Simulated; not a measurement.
Run report: Mo13HSe26, geometry relaxation (part 2 of 3)

Continued. System: Mo13HSe26 (defect cell, 40 atoms in the cell). Method: DFT PBE, scalar-relativistic, plane waves, PAW; cutoff 420 eV, 2×2×2 k-mesh, Gaussian smearing of 0.01 eV, collinear spins. The structure derives from a Materials Project entry. The run did not end well. It belongs to a series of runs on one base structure; here: H interstitial, charge +0, atoms relaxed at the host's cell. The run did not end well; see the last part.

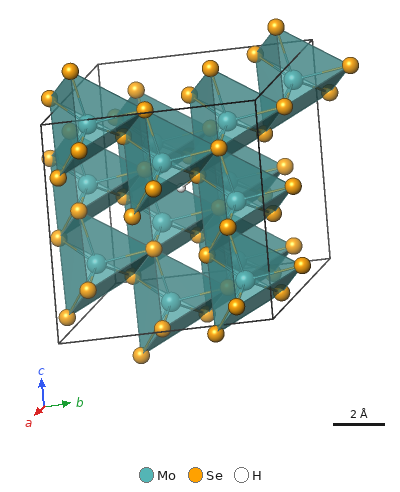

*The geometry at step 8 of the log (polyhedral view of the cell of the calculation, seen slightly off an axis; polyhedra are completed across the faces of the cell).*

### What the program printed, continued
```
relax step   3: F+E_penalty+E_count = -206664.71893613 eV  Δ(F+E_penalty+E_count) = -4.768e-2 eV  max|allowed force component| = 1.888e-1 eV/Å  Δτ_max = 0.1945 Å  (9 SCF iters, dr2 threshold 5.25e-6 eV, accepted)
preconditioner: auto → Resta (q_TF=auto, 2.535 Å⁻¹)  ε∞=6.3  [insulator: Δε(μ)=0.763 eV  Ē_g=8.077 eV  σ=0.010 eV  W_gap=1.00  n_scr=258 (ndim 8)  ℏωp=18.7 eV  f_vac=0.191  D(μ)=0.00/eV (n_scr^D=0)  ε∞_Penn≈6.3]
spin=Collinear: Resta preconditioning applied to the charge; magnetization (m = ρ↑ − ρ↓) channel mixes plain (no charge-response kernel on spin).
SCF 4 converged in 9 iterations: F = -206664.773017 eV  dr2 = 6.05e-7
relax step   4: F+E_penalty+E_count = -206664.77301652 eV  Δ(F+E_penalty+E_count) = -5.408e-2 eV  max|allowed force component| = 3.241e-1 eV/Å  Δτ_max = 0.1951 Å  (9 SCF iters, dr2 threshold 1.51e-5 eV, accepted)
preconditioner: auto → Resta (q_TF=auto, 2.535 Å⁻¹)  ε∞=6.3  [insulator: Δε(μ)=0.610 eV  Ē_g=8.076 eV  σ=0.010 eV  W_gap=1.00  n_scr=258 (ndim 8)  ℏωp=18.7 eV  f_vac=0.191  D(μ)=0.00/eV (n_scr^D=0)  ε∞_Penn≈6.3]
spin=Collinear: Resta preconditioning applied to the charge; magnetization (m = ρ↑ − ρ↓) channel mixes plain (no charge-response kernel on spin).
SCF 5 converged in 7 iterations: F = -206664.788875 eV  dr2 = 8.95e-6
relax step   5: F+E_penalty+E_count = -206664.78887483 eV  Δ(F+E_penalty+E_count) = -1.586e-2 eV  max|allowed force component| = 3.548e-1 eV/Å  Δτ_max = 0.0965 Å  (7 SCF iters, dr2 threshold 4.45e-5 eV, accepted)
preconditioner: auto → Resta (q_TF=auto, 2.535 Å⁻¹)  ε∞=6.3  [insulator: Δε(μ)=0.402 eV  Ē_g=8.087 eV  σ=0.010 eV  W_gap=1.00  n_scr=258 (ndim 8)  ℏωp=18.7 eV  f_vac=0.191  D(μ)=0.00/eV (n_scr^D=0)  ε∞_Penn≈6.3]
spin=Collinear: Resta preconditioning applied to the charge; magnetization (m = ρ↑ − ρ↓) channel mixes plain (no charge-response kernel on spin).
SCF 6 converged in 8 iterations: F = -206664.878728 eV  dr2 = 7.20e-6
relax step   6: F+E_penalty+E_count = -206664.87872766 eV  Δ(F+E_penalty+E_count) = -8.985e-2 eV  max|allowed force component| = 4.364e-1 eV/Å  Δτ_max = 0.1988 Å  (8 SCF iters, dr2 threshold 1.00e-4 eV, accepted)
preconditioner: auto → Resta (q_TF=auto, 2.535 Å⁻¹)  ε∞=6.3  [insulator: Δε(μ)=0.287 eV  Ē_g=8.087 eV  σ=0.010 eV  W_gap=1.00  n_scr=258 (ndim 8)  ℏωp=18.7 eV  f_vac=0.191  D(μ)=0.00/eV (n_scr^D=0)  ε∞_Penn≈6.3]
spin=Collinear: Resta preconditioning applied to the charge; magnetization (m = ρ↑ − ρ↓) channel mixes plain (no charge-response kernel on spin).
SCF 7 converged in 6 iterations: F = -206664.896734 eV  dr2 = 6.63e-6
relax step   7: F+E_penalty+E_count = -206664.89673440 eV  Δ(F+E_penalty+E_count) = -1.801e-2 eV  max|allowed force component| = 4.097e-1 eV/Å  Δτ_max = 0.0518 Å  (6 SCF iters, dr2 threshold 1.00e-4 eV, accepted)
preconditioner: auto → Resta (q_TF=auto, 2.535 Å⁻¹)  ε∞=6.3  [insulator: Δε(μ)=0.162 eV  Ē_g=8.102 eV  σ=0.010 eV  W_gap=1.00  n_scr=258 (ndim 8)  ℏωp=18.7 eV  f_vac=0.192  D(μ)=0.00/eV (n_scr^D=0)  ε∞_Penn≈6.3]
spin=Collinear: Resta preconditioning applied to the charge; magnetization (m = ρ↑ − ρ↓) channel mixes plain (no charge-response kernel on spin).
SCF 8 converged in 8 iterations: F = -206664.923044 eV  dr2 = 3.55e-5
relax step   8: F+E_penalty+E_count = -206664.92304433 eV  Δ(F+E_penalty+E_count) = -2.631e-2 eV  max|allowed force component| = 7.348e-1 eV/Å  Δτ_max = 0.1948 Å  (8 SCF iters, dr2 threshold 1.00e-4 eV, accepted)
preconditioner: auto → Resta (q_TF=auto, 2.535 Å⁻¹)  ε∞=6.3  [insulator: Δε(μ)=0.151 eV  Ē_g=8.098 eV  σ=0.010 eV  W_gap=1.00  n_scr=258 (ndim 8)  ℏωp=18.7 eV  f_vac=0.192  D(μ)=0.00/eV (n_scr^D=0)  ε∞_Penn≈6.3]
spin=Collinear: Resta preconditioning applied to the charge; magnetization (m = ρ↑ − ρ↓) channel mixes plain (no charge-response kernel on spin).
SCF 9 converged in 6 iterations: F = -206664.954712 eV  dr2 = 4.55e-5
relax step   9: F+E_penalty+E_count = -206664.95471215 eV  Δ(F+E_penalty+E_count) = -3.167e-2 eV  max|allowed force component| = 1.412e-1 eV/Å  Δτ_max = 0.2000 Å  (6 SCF iters, dr2 threshold 1.00e-4 eV, accepted)
preconditioner: auto → Resta (q_TF=auto, 2.535 Å⁻¹)  ε∞=6.3  [insulator: Δε(μ)=0.215 eV  Ē_g=8.096 eV  σ=0.010 eV  W_gap=1.00  n_scr=258 (ndim 8)  ℏωp=18.7 eV  f_vac=0.192  D(μ)=0.00/eV (n_scr^D=0)  ε∞_Penn≈6.3]
spin=Collinear: Resta preconditioning applied to the charge; magnetization (m = ρ↑ − ρ↓) channel mixes plain (no charge-response kernel on spin).
SCF 10 converged in 11 iterations: F = -206664.963840 eV  dr2 = 3.04e-7
relax step  10: F+E_penalty+E_count = -206664.96383973 eV  Δ(F+E_penalty+E_count) = -9.128e-3 eV  max|allowed force component| = 2.912e-1 eV/Å  Δτ_max = 0.1955 Å  (11 SCF iters, dr2 threshold 1.25e-6 eV, accepted)
preconditioner: auto → Resta (q_TF=auto, 2.535 Å⁻¹)  ε∞=6.3  [insulator: Δε(μ)=0.260 eV  Ē_g=8.099 eV  σ=0.010 eV  W_gap=1.00  n_scr=258 (ndim 8)  ℏωp=18.7 eV  f_vac=0.192  D(μ)=0.00/eV (n_scr^D=0)  ε∞_Penn≈6.3]
spin=Collinear: Resta preconditioning applied to the charge; magnetization (m = ρ↑ − ρ↓) channel mixes plain (no charge-response kernel on spin).
SCF 11 converged in 10 iterations: F = -206664.965871 eV  dr2 = 4.12e-7
relax step  11: F+E_penalty+E_count = -206664.96587117 eV  Δ(F+E_penalty+E_count) = -2.031e-3 eV  max|allowed force component| = 1.965e-1 eV/Å  Δτ_max = 0.1218 Å  (10 SCF iters, dr2 threshold 5.30e-6 eV, accepted)
preconditioner: auto → Resta (q_TF=auto, 2.535 Å⁻¹)  ε∞=6.3  [insulator: Δε(μ)=0.274 eV  Ē_g=8.096 eV  σ=0.010 eV  W_gap=1.00  n_scr=258 (ndim 8)  ℏωp=18.7 eV  f_vac=0.192  D(μ)=0.00/eV (n_scr^D=0)  ε∞_Penn≈6.3]
spin=Collinear: Resta preconditioning applied to the charge; magnetization (m = ρ↑ − ρ↓) channel mixes plain (no charge-response kernel on spin).
SCF 12 converged in 9 iterations: F = -206664.989154 eV  dr2 = 1.65e-6
relax step  12: F+E_penalty+E_count = -206664.98915447 eV  Δ(F+E_penalty+E_count) = -2.328e-2 eV  max|allowed force component| = 1.889e-1 eV/Å  Δτ_max = 0.2000 Å  (9 SCF iters, dr2 threshold 1.76e-5 eV, accepted)
SCF iter   1: F=—  HF=-206665.031806 eV  |F-HF|=—  |Δ(HF+E_count)|=         —  Δρ=1.40e-3 (↑1.40e-3 ↓1.00e-3)  dr2=2.58e-2  dr2_m=3.03e-3  M=1.000 μB ∫|m|=1.192 μB  β_m=0.65  ethr=4.37e-5  ⟨swp⟩=5.0  Hψ=7603  notcnv=0  defer=428
preconditioner: auto → Resta (q_TF=auto, 2.535 Å⁻¹)  ε∞=6.3  [insulator: Δε(μ)=0.310 eV  Ē_g=8.098 eV  σ=0.010 eV  W_gap=1.00  n_scr=258 (ndim 8)  ℏωp=18.7 eV  f_vac=0.193  D(μ)=0.00/eV (n_scr^D=0)  ε∞_Penn≈6.3]
spin=Collinear: Resta preconditioning applied to the charge; magnetization (m = ρ↑ − ρ↓) channel mixes plain (no charge-response kernel on spin).
SCF iter   2: F=—  HF=-206665.035248 eV  |F-HF|=—  |Δ(HF+E_count)|=         —  Δρ=6.97e-4 (↑6.97e-4 ↓5.31e-4)  dr2=5.74e-3  dr2_m=1.21e-3  M=1.000 μB ∫|m|=1.201 μB  β_m=0.30  ethr=4.31e-6  ⟨swp⟩=2.5  Hψ=4315  notcnv=0  defer=428
SCF iter   3: F=—  HF=-206665.035287 eV  |F-HF|=—  |Δ(HF+E_count)|=   3.88e-5  Δρ=5.30e-4 (↑5.30e-4 ↓4.06e-4)  dr2=3.43e-3  dr2_m=7.16e-4  M=1.000 μB ∫|m|=1.202 μB  β_m=0.65  ethr=9.58e-7  ⟨swp⟩=2.0  Hψ=3252  notcnv=0  defer=428
SCF iter   4: F=—  HF=-206665.035348 eV  |F-HF|=—  |Δ(HF+E_count)|=   6.15e-5  Δρ=4.13e-5 (↑3.91e-5 ↓4.13e-5)  dr2=7.80e-5  dr2_m=2.86e-6  M=1.000 μB ∫|m|=1.209 μB  β_m=0.82  ethr=5.72e-7  ⟨swp⟩=2.9  Hψ=5011  notcnv=0  defer=428
SCF iter   5: F=—  HF=-206665.035380 eV  |F-HF|=—  |Δ(HF+E_count)|=   3.22e-5  Δρ=1.57e-5 (↑1.40e-5 ↓1.57e-5)  dr2=1.37e-5  dr2_m=3.07e-7  M=1.000 μB ∫|m|=1.209 μB  β_m=0.91  ethr=1.30e-8  ⟨swp⟩=2.1  Hψ=5213  notcnv=0  defer=428
SCF iter   6: F=—  HF=-206665.035386 eV  |F-HF|=—  |Δ(HF+E_count)|=   5.25e-6  Δρ=5.42e-6 (↑5.42e-6 ↓5.24e-6)  dr2=2.40e-6  dr2_m=6.80e-9  M=1.000 μB ∫|m|=1.210 μB  β_m=0.82  ethr=2.29e-9  ⟨swp⟩=2.8  Hψ=5178  notcnv=0  defer=428
SCF iter   7: F=—  HF=-206665.035386 eV  |F-HF|=—  |Δ(HF+E_count)|=   7.27e-7  Δρ=3.45e-6 (↑3.42e-6 ↓3.45e-6)  dr2=1.29e-6  dr2_m=4.15e-9  M=1.000 μB ∫|m|=1.210 μB  β_m=0.91  ethr=4.01e-10  ⟨swp⟩=2.0  Hψ=5172  notcnv=0  defer=428
SCF iter   8: F=-206665.035385 eV  HF=-206665.035388 eV  |F-HF|=3.19e-6  |Δ(HF+E_count)|=   1.62e-6  Δρ=5.60e-6 (↑5.60e-6 ↓5.28e-6)  dr2=3.72e-6  dr2_m=9.79e-10  M=1.000 μB ∫|m|=1.210 μB  ethr=2.15e-10  ⟨swp⟩=12.9  Hψ=22276  notcnv=0
SCF 13 converged in 8 iterations: F = -206665.035385 eV  dr2 = 3.72e-6
relax step  13: F+E_penalty+E_count = -206665.03538488 eV  Δ(F+E_penalty+E_count) = -4.623e-2 eV  max|allowed force component| = 2.207e-1 eV/Å  Δτ_max = 0.1931 Å  (8 SCF iters, dr2 threshold 1.63e-5 eV, accepted)
SCF iter   1: F=—  HF=-206665.079030 eV  |F-HF|=—  |Δ(HF+E_count)|=         —  Δρ=1.30e-3 (↑1.30e-3 ↓1.01e-3)  dr2=2.56e-2  dr2_m=2.29e-3  M=1.000 μB ∫|m|=1.220 μB  β_m=0.65  ethr=4.56e-5  ⟨swp⟩=5.0  Hψ=7878  notcnv=0  defer=427
preconditioner: auto → Resta (q_TF=auto, 2.535 Å⁻¹)  ε∞=6.3  [insulator: Δε(μ)=0.360 eV  Ē_g=8.097 eV  σ=0.010 eV  W_gap=1.00  n_scr=258 (ndim 8)  ℏωp=18.7 eV  f_vac=0.193  D(μ)=0.00/eV (n_scr^D=0)  ε∞_Penn≈6.3]
spin=Collinear: Resta preconditioning applied to the charge; magnetization (m = ρ↑ − ρ↓) channel mixes plain (no charge-response kernel on spin).
SCF iter   2: F=—  HF=-206665.080622 eV  |F-HF|=—  |Δ(HF+E_count)|=   1.59e-3  Δρ=6.08e-4 (↑6.08e-4 ↓5.04e-4)  dr2=8.42e-3  dr2_m=4.99e-4  M=1.000 μB ∫|m|=1.222 μB  β_m=0.65  ethr=4.28e-6  ⟨swp⟩=2.5  Hψ=4311  notcnv=0  defer=427
SCF iter   3: F=—  HF=-206665.081580 eV  |F-HF|=—  |Δ(HF+E_count)|=   9.58e-4  Δρ=4.19e-4 (↑4.19e-4 ↓3.68e-4)  dr2=1.33e-2  dr2_m=9.74e-5  M=1.000 μB ∫|m|=1.224 μB  β_m=0.57  ethr=1.41e-6  ⟨swp⟩=2.0  Hψ=5241  notcnv=0  defer=427
SCF iter   4: F=—  HF=-206665.080498 eV  |F-HF|=—  |Δ(HF+E_count)|=   1.08e-3  Δρ=7.27e-5 (↑7.27e-5 ↓6.68e-5)  dr2=2.16e-4  dr2_m=8.72e-6  M=1.000 μB ∫|m|=1.226 μB  β_m=0.68  ethr=1.41e-6  ⟨swp⟩=2.0  Hψ=3728  notcnv=0  defer=427
SCF iter   5: F=—  HF=-206665.080546 eV  |F-HF|=—  |Δ(HF+E_count)|=   4.81e-5  Δρ=5.18e-5 (↑4.63e-5 ↓5.18e-5)  dr2=1.92e-4  dr2_m=2.27e-6  M=1.000 μB ∫|m|=1.226 μB  β_m=0.63  ethr=3.60e-8  ⟨swp⟩=2.0  Hψ=3887  notcnv=0  defer=427
iter 6 did not close the SCF: its close was put off for a magnetic moment that had not settled (scf_convergence_deferred on its scf_iter line)
SCF iter   6: F=-206665.080521 eV  HF=-206665.080547 eV  |F-HF|=2.62e-5  |Δ(HF+E_count)|=   9.98e-7  Δρ=2.35e-5 (↑2.35e-5 ↓2.17e-5)  dr2=4.21e-5  dr2_m=4.94e-7  M=1.000 μB ∫|m|=1.226 μB  β_m=0.61  ethr=7.51e-9  ⟨swp⟩=14.0  Hψ=23077  notcnv=0
```

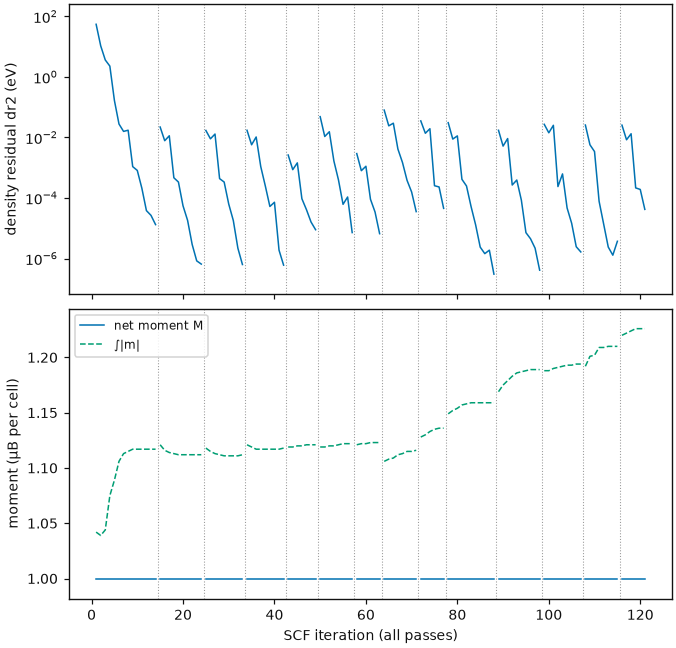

*Convergence of the self-consistent field: density residual dr2 and magnetic moment against the SCF iteration. Dotted lines part the SCF passes that the log prints in full.*

The net moment stays at 1.0 μB per cell.

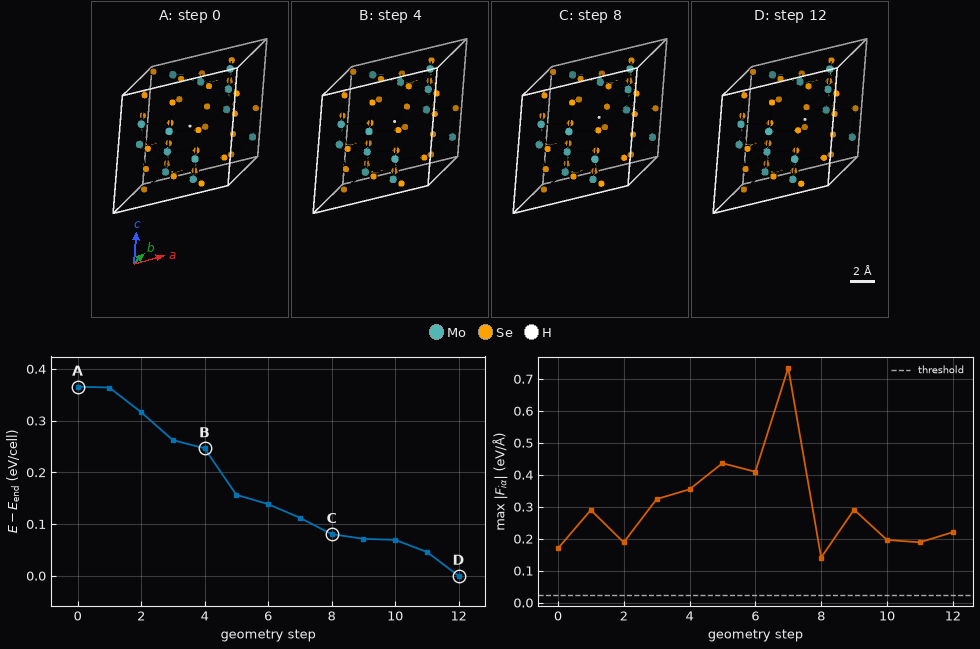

*Frames of the relaxation (ball-and-stick view of the cell of the calculation (origin shifted), seen slightly off an axis) above the curves, on which the letters mark them (the first geometry is step 0 here and step 1 in the log).*

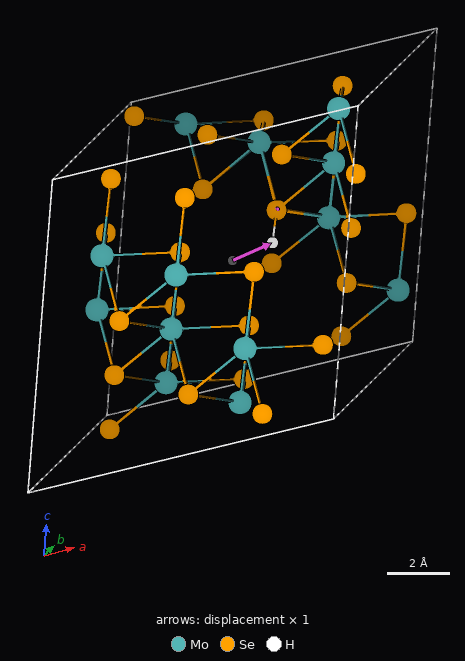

*Start (faint) and end (solid) with the displacements as pink arrows, at true length (ball-and-stick view of the cell of the calculation (origin shifted), seen slightly off an axis).*

The run was cut off at its time limit before the relaxation converged, so the last structure is only a point on the way. The atom that moves furthest is H40 (1.42 Å). By element the largest moves are H 1.42 Å, Se 0.10 Å, Mo 0.06 Å. The cell stays as it was. Among the contacts that change: Se25–H40 2.546 → 1.614 Å, Mo9–Se25 2.542 → 2.654 Å, Mo11–Se25 2.542 → 2.581 Å, Mo5–Se25 2.542 → 2.557 Å. New near contacts form: Se25–H40 (2.55 → 1.61 Å). The energy falls by 0.366 eV per cell of the calculation in 12 geometry steps. Largest force component: 0.17 eV/Å at the start, 0.22 eV/Å at the end. (Atoms are counted from 1 in the order of the input.)

Time and hardware: the PBE relaxation behind this (40 atoms in its input) was stopped at its time limit after 81 min of wall time on 4 threads of Intel Xeon at 2.5 GHz (Skylake/Cascade Lake), with a peak memory of 6.5 GiB. Command: `dft run input.yaml --threads 4 --pin off --max-ram 10240MiB --backend cpu --events-out ev --progress --plain --runs-dir out`. The machine was shared, and the program was a development build.
